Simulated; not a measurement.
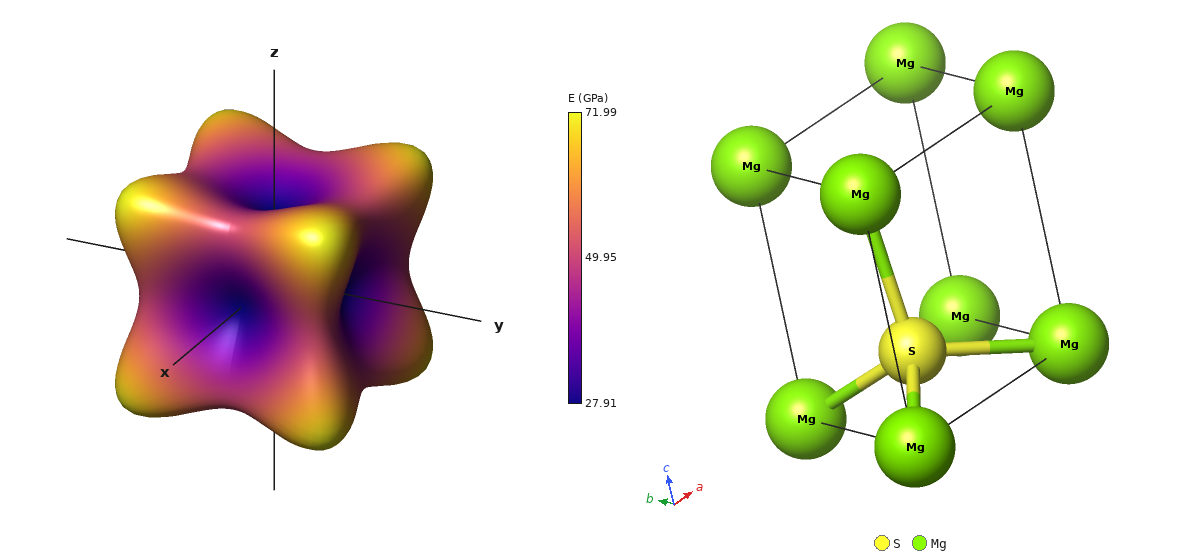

Plotted: Young's modulus as a surface whose radius and colour give its value in each direction for MgS, space group F-43m (No. 216). The cell is drawn beside the plot.

Starting cell:
```
CELL_PARAMETERS angstrom
0.00000 2.83312 2.83312
2.83312 0.00000 2.83312
2.83312 2.83312 0.00000
ATOMIC_POSITIONS crystal
S 0.25000 0.25000 0.25000
Mg 0.00000 0.00000 0.00000
```

Computed with an electronic-structure code: plane-wave DFT, no spin polarisation; elastic constants in Voigt order on the axes of the given cell. Level: PBEsol.

- k mesh: 8×8×8
- occupations: fixed
- potentials: built-in PAW
- wave cutoff: 420 eV
- density cutoff: 1680 eV
- program settings: xc grid level 2, xc grid task forces

Between which limits does E lie over all directions?

Answer. Over all directions E runs from 28 to 72 GPa, a ratio of 2.6, a strong anisotropy.

What is E along the Cartesian axes and along their diagonal?

Answer. E is 28 GPa along x, y and z alike, and 72 GPa along the body diagonal x + y + z.

Cost: the PBEsol elastic-constant run behind this (2 atoms in its input) took 20 s of wall time on 2 threads of Arm Neoverse V1, with a peak memory of 0.37 GiB. The host was shared, and the program was a development build.
